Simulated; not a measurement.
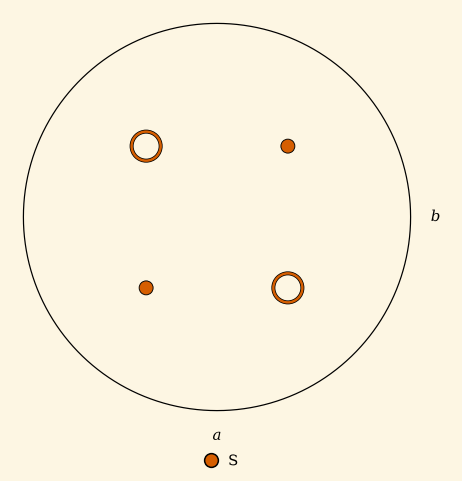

Directions from one rubidium atom at (1/4, 3/4, 3/4) to its bonded neighbours, in stereographic projection down c (filled: above the plane of the page or in it, open: below). Crystal: Rb2S, the geometry relaxed with DFT, LDA, plane waves, PAW. Geometry calculated from the standardised cell; symmetry tolerance 0.002 Å.

Neighbours are counted up to 3.96 Å for S.

```yaml
crystal:
  lattice:
    - [7.52732, 0.00000, 0.00000]
    - [0.00000, 7.52732, 0.00000]
    - [0.00000, 0.00000, 7.52732]
  atoms:
    - { symbol: Rb, position: [0.25000, 0.75000, 0.75000] }
    - { symbol: Rb, position: [0.25000, 0.25000, 0.75000] }
    - { symbol: S, position: [0.00000, 0.00000, 0.00000] }
    - { symbol: Rb, position: [0.25000, 0.25000, 0.25000] }
    - { symbol: Rb, position: [0.25000, 0.75000, 0.25000] }
    - { symbol: S, position: [0.00000, 0.50000, 0.50000] }
    - { symbol: Rb, position: [0.75000, 0.75000, 0.25000] }
    - { symbol: Rb, position: [0.75000, 0.25000, 0.25000] }
    - { symbol: S, position: [0.50000, 0.00000, 0.50000] }
    - { symbol: Rb, position: [0.75000, 0.25000, 0.75000] }
    - { symbol: Rb, position: [0.75000, 0.75000, 0.75000] }
    - { symbol: S, position: [0.50000, 0.50000, 0.00000] }
```

### How many neighbours are there, and at what angles?

4: 4 S at 3.26 Å. Angles between bonds: 109° (6×).

### What is the site's symmetry in the crystal?

Point group -43m (Td), order 24: three −4 axes, four threefold axes, six mirror planes. In Fm-3m, No. 225 this is Wyckoff position 8c.

The LDA relaxation behind this (3 atoms in its input) took 4.8 s (wall time) on 2 threads of Intel Xeon Platinum 8259CL (Skylake/Cascade Lake). Command: `dft run input.yaml --threads 2 --pin off --max-ram 2211MiB --backend cpu --events-out ev --progress --plain --runs-dir out`. The host was shared with other jobs. The program was a development build.
